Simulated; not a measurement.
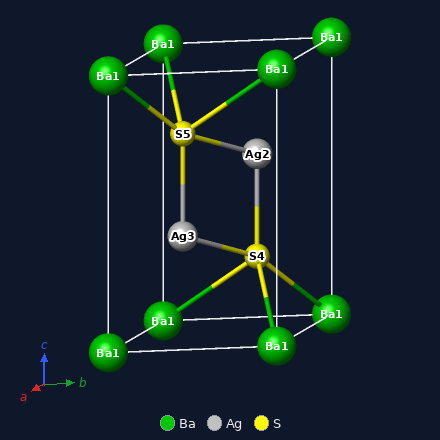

The system is BaAg₂S₂ (P-3m1, No. 164; 5 atoms in the cell); the picture shows the reference structure. The energy is mapped over volume and the cell's shape. First axis: volume per atom. Second axis: c/a of the conventional cell. Nothing is relaxed (fractional coordinates fixed). The scan uses a 5 × 5 grid. Points are written as (first, second). Energies are in meV/atom, from the lowest grid point. Level of theory: DFT PBE, scalar-relativistic, plane waves, PAW. Settings: cutoff 420 eV, k-mesh 9×9×4 in the order of the run's cell vectors, gaussian smearing 0.05 eV, no spin polarisation.

Its coordinates:

```yaml
crystal:
  lattice:
    - [4.40697, 0.00000, 0.00000]
    - [-2.20349, 3.81655, 0.00000]
    - [0.00000, 0.00000, 7.24816]
  atoms:
    - { symbol: Ba, position: [0.00000, 0.00000, 0.00000] }
    - { symbol: Ag, position: [0.33333, 0.66667, 0.62588] }
    - { symbol: Ag, position: [0.66667, 0.33333, 0.37412] }
    - { symbol: S, position: [0.33333, 0.66667, 0.25559] }
    - { symbol: S, position: [0.66667, 0.33333, 0.74441] }
```

Range: volume per atom from 20.48 to 28.28 Å³; c/a of the conventional cell from 1.518 to 1.782.

> Predict the map.

The lowest grid point is at (24.38 Å³, 1.645). It is the only kind of minimum in the scanned range. The highest grid point, (20.48 Å³, 1.518), lies 176 meV/atom above the lowest. Round the minimum the two coordinates are weakly coupled (coupling 0.07 in units of the two stiffnesses). The gap on the k-mesh is 0.9 eV at the lowest point and runs from 0.6 to 1.3 eV over the map.

| c/a of the conventional cell ↓, volume per atom → | 20.48 | 22.43 | 24.38 | 26.33 | 28.28 |
| --- | --- | --- | --- | --- | --- |
| 1.782 | 157 | 46 | 17 | 39 | 93 |
| 1.712 | 143 | 33 | 4 | 27 | 81 |
| 1.645 | 141 | 30 | 0 | 22 | 75 |
| 1.580 | 152 | 37 | 5 | 24 | 76 |
| 1.518 | 176 | 55 | 18 | 34 | 84 |

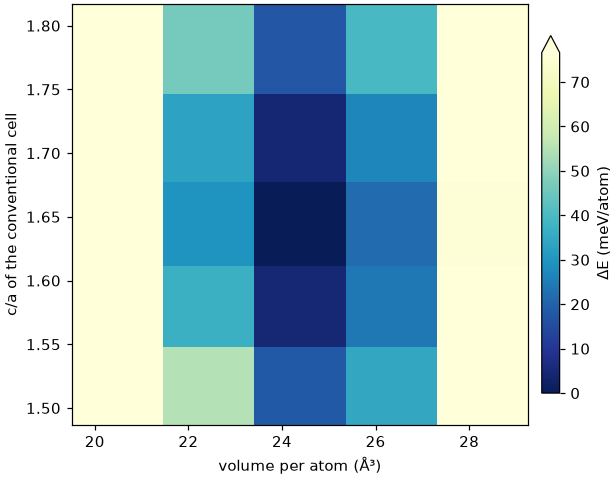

The picture shows one coloured cell a grid point, one colour for all values above the top of the scale.

Time for the 25 points that were run: 4.7 min on 1 thread of Arm Neoverse V1 (shared host).
